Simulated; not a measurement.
Input of the run:

```yaml
crystal:
  lattice:
    - [2.0360825463, 1.1755328062, 12.0049082522]
    - [-2.0360825463, 1.1755328062, 12.0049082522]
    - [0.0, -2.3510656124, 12.0049082522]
  atoms:
    - { symbol: Te, position: [0.88636525, 0.88636525, 0.88636525] }
    - { symbol: Te, position: [0.11363475, 0.11363475, 0.11363475] }
    - { symbol: Ge, position: [0.67776313, 0.67776313, 0.67776313] }
    - { symbol: Ge, position: [0.32223687, 0.32223687, 0.32223687] }
    - { symbol: Ga, position: [0.74540703, 0.74540703, 0.74540703] }
    - { symbol: Ga, position: [0.25459297, 0.25459297, 0.25459297] }
hamiltonian:
  xc: pbesol
  pseudopotentials: { kind: paw }
kpoints:
  mp_grid: { grid: [8, 8, 8] }
  band_path:
    path:
      - [[0.0, 0.0, 0.0], [0.5, 0.0, 0.0], [0.5, 0.1730590168, -0.1730590168]]
      - [[0.8269409832, 0.5, 0.1730590168], [0.5, 0.5, 0.5], [0.0, 0.0, 0.0], [0.3365295084, 0.0, -0.3365295084]]
      - [[0.6634704916, 0.3365295084, 0.0], [0.5, 0.5, 0.0], [0.6634704916, 0.6634704916, 0.1730590168], [0.5, 0.5, 0.5]]
      - [[0.5, 0.0, 0.0], [0.8269409832, 0.3365295084, 0.3365295084]]
    npoints: 14
scf:
  occupations: { method: fermi_dirac, width: 0.05 }
  n_extra_bands: 15
output:
  forces: true
  stress: true
  eigenvalues: true
  fatbands: true
```

System: GaGeTe, space group R-3m (No. 166), 6 atoms in the primitive cell.

Level of theory: PBEsol, built-in PAW, no spin polarisation, no spin-orbit coupling, 8×8×8 k mesh, 420 eV cutoff.

Predict the main features of the band structure. The path is Γ–L–B1|B–Z–Γ–X|Q–F–P1–Z|L–P.

A semiconductor. The gap along this path is 0.22 eV and direct: both edges lie at Z. The top valence level at Z is a single band, not degenerate (spin aside). The top valence band spans 2.2 eV and the lowest conduction band 1.7 eV. The direct gaps are 0.22 eV at Z, 2.03 eV at F and 2.18 eV at P1.

Spin-orbit coupling is left out, which matters for Te and Ge and can close so small a gap. The PAW data sets were made with another functional. LDA, GGA and most meta-GGA functionals understate gaps. The cell is a database's computed one. In reduced coordinates of the cell that was run, L is (0.5, 0, 0), B1 is (0.5, 0.173, −0.173), B is (0.827, 0.5, 0.173), Z is (0.5, 0.5, 0.5), X is (0.337, 0, −0.337), Q is (0.663, 0.337, 0), F is (0.5, 0.5, 0), P1 is (0.663, 0.663, 0.173) and P is (0.827, 0.337, 0.337).

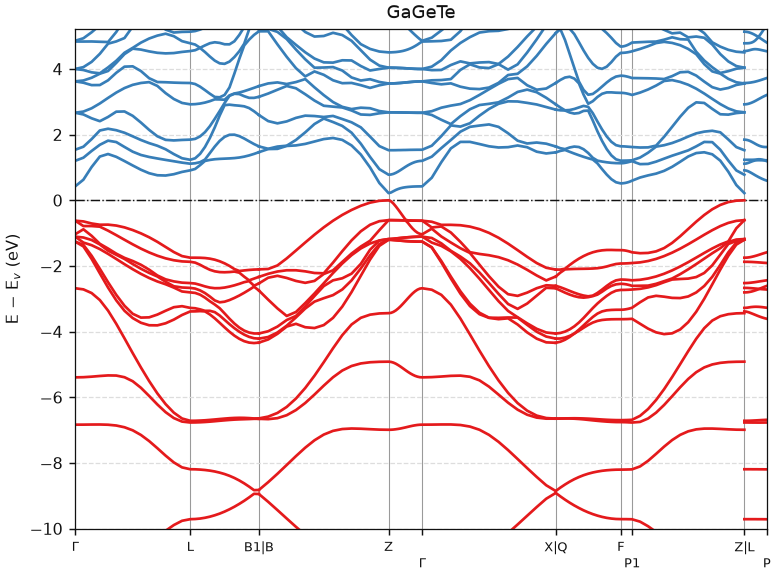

Band structure. Energies are counted from the top of the valence band.

A run of the PBEsol band structure behind this (6 atoms in its input) took 86 s of wall time on one thread of Intel Xeon at 2.3 GHz, with a peak memory of 0.89 GiB. The command was `dft run input.yaml --threads 1 --pin off --max-ram 3584MiB --backend cpu --events-out ev --progress --plain --runs-dir out`. The host was shared with other jobs. The program was a development build.
